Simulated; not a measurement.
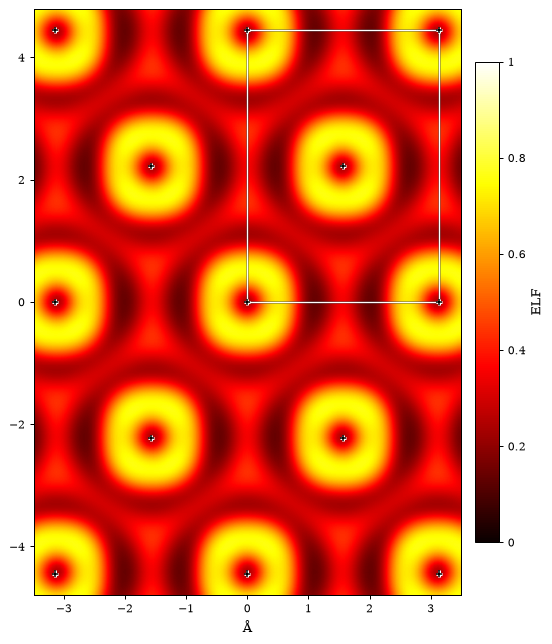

The ELF on a plane through atoms (crosses mark nuclei in the plane).

Level of theory: DFT PBEsol, scalar-relativistic, plane waves, PAW.

Candidates:
A. Mo, a = 3.14 Å, b = 3.14 Å, c = 3.14 Å, α = 90.00°, β = 90.00°, γ = 90.00°. Space group Im-3m; computed pressure about −3 GPa in this cell; computed without spin polarisation.
B. In$_{2}$Se$_{3}$, a = 3.95 Å, b = 3.95 Å, c = 9.61 Å, α = 89.95°, β = 89.90°, γ = 60.00°. Space group P-1; a structure from a database of computed crystals, not necessarily the ambient phase.
C. InGaAs$_{2}$, a = 4.15 Å, b = 4.15 Å, c = 20.42 Å, α = 90.00°, β = 90.00°, γ = 120.00°. Space group R3m; a structure from a database of computed crystals, not necessarily the ambient phase.

Question: Which system is this?

Answer: Candidate A: Mo on the (011̄) plane of the conventional cell, which holds Mo. Mo–Mo (2.72 Å): the ELF is about 0.30 at the midpoint; no localised pair shows between them.

Wall time of the runs: PBEsol single point, 4.5 s; PBEsol cell relaxation (2 runs, 4 to 5 atoms), 1.8 to 12 min each. They ran on one thread of various AMD EPYC, Arm Neoverse and Intel Xeon processors. Each time covers all that its run computed. The hosts were shared with other jobs. The program was a development build.
